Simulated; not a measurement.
Read the following structure.

```
CELL_PARAMETERS angstrom
2.93288 0.00000 0.00000
-1.46644 2.53995 0.00000
0.00000 0.00000 2.87199
ATOMIC_POSITIONS crystal
N 0.00000 0.00000 0.00000
W 0.66667 0.33333 0.50000
```

### What crystal do these data define?

Its composition is WN. Symmetry: P-6m2 (No. 187), primitive hexagonal lattice. Type of structure: tungsten carbide (WC) type. With Z = 1, the cell contains 1 W, 1 N.

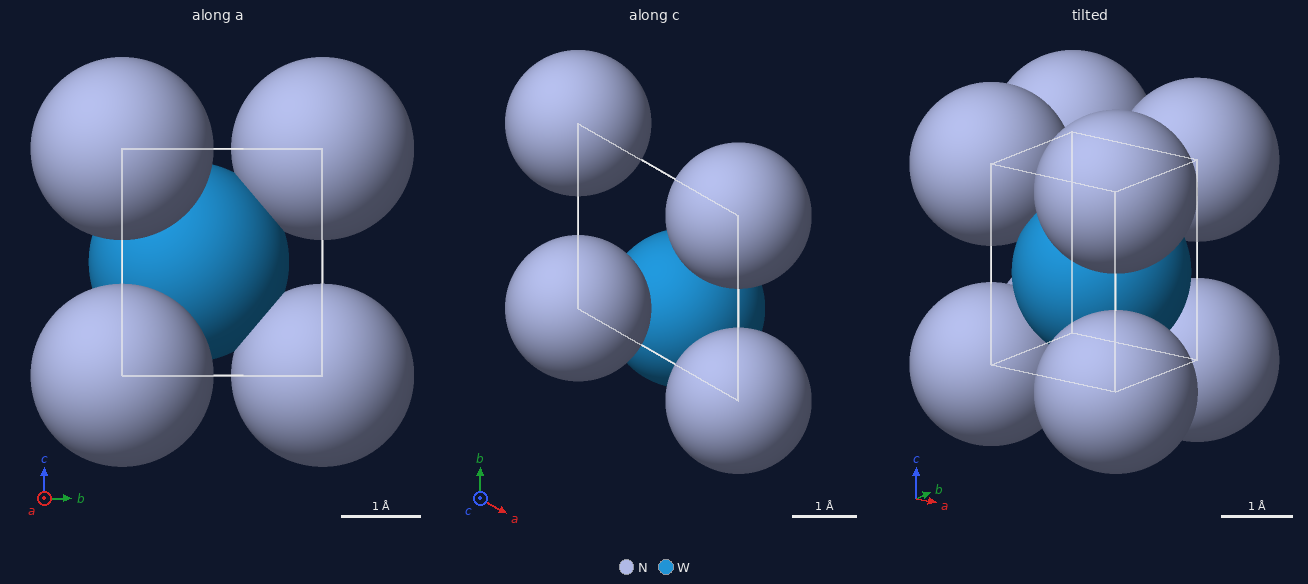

Structure drawing (space-filling), viewed along the a axis, along the c axis and slightly off an axis. Thin lines show the conventional unit cell, with boundary atoms drawn in all their periodic places.

The geometry is that of a structure as deposited in the Crystallography Open Database, scaled to 104.5 % of the listed volume, without relaxation. A calculation with the program used it as input.

At this level of theory the cell isn't at rest (stretched, at -11 GPa), so its distances can differ from those at equilibrium, the more so the softer the solid.

Cost: the run behind this (2 atoms in its input) took 14 s (wall time) on one thread (processor not recorded). The program was a development build.
